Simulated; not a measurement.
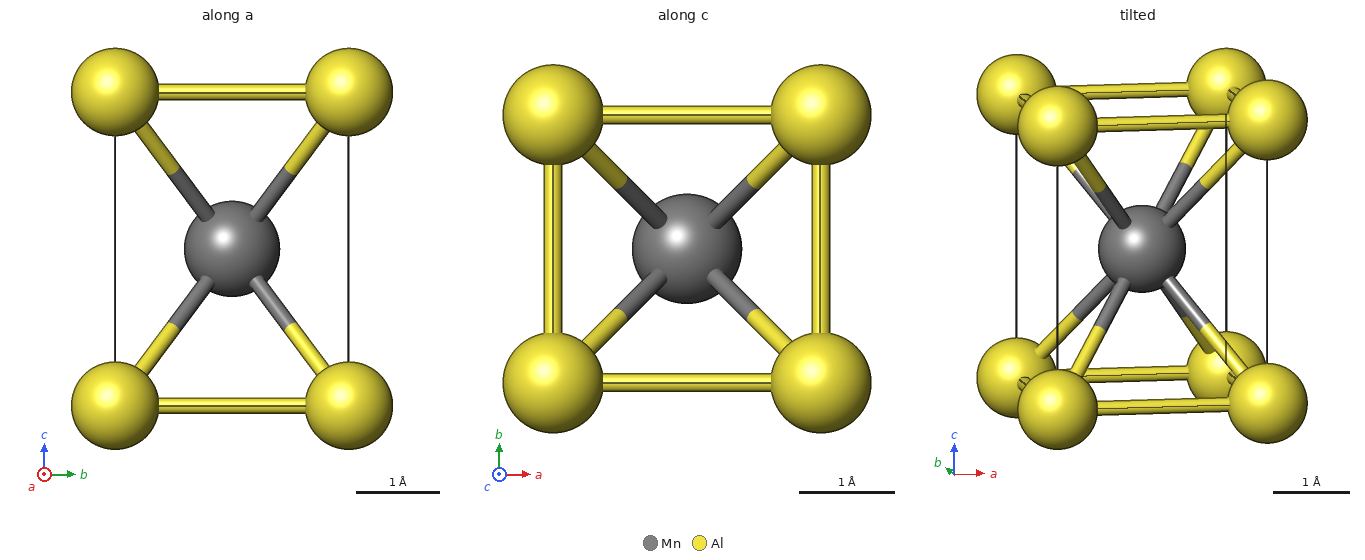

The figure gives a ball-and-stick picture of the atoms, viewed along the a axis, along the c axis and slightly off an axis. The edges of the conventional unit cell are marked.

- The solid is MnAl.
- Its lattice is primitive tetragonal, its space group P4/mmm (No. 123).
- The structure is of the kind named CuAu (L1₀) type.
- Content of the cell: 1 Mn, 1 Al (Z = 1).
- Mn bonds to eight Al and four Mn in a cuboctahedral arrangement (about 2.7 Å to Al, 2.8 Å to Mn). Al bonds to eight Mn and four Al in a cuboctahedral arrangement (about 2.7 Å to Mn, 2.8 Å to Al).
- The bonds build a three-dimensional framework.

It goes back to a structure listed in the Materials Project. Earlier steps of the study may have refined or changed the cell and positions. The program was used for an electronic-structure calculation on it.

At this level of theory the cell isn't at rest (stretched, at -15 GPa), so its distances can differ from those at equilibrium, the more so the softer the solid.

Time and hardware: the PBE+D3(BJ) single point behind this (2 atoms in its input) took 8.6 s of wall time on one thread (processor not recorded). The command was `dft run input.yaml --threads 1 --pin off --max-ram 1331MiB --backend cpu --events-out ev --progress --plain --runs-dir out`. The program was a development build.
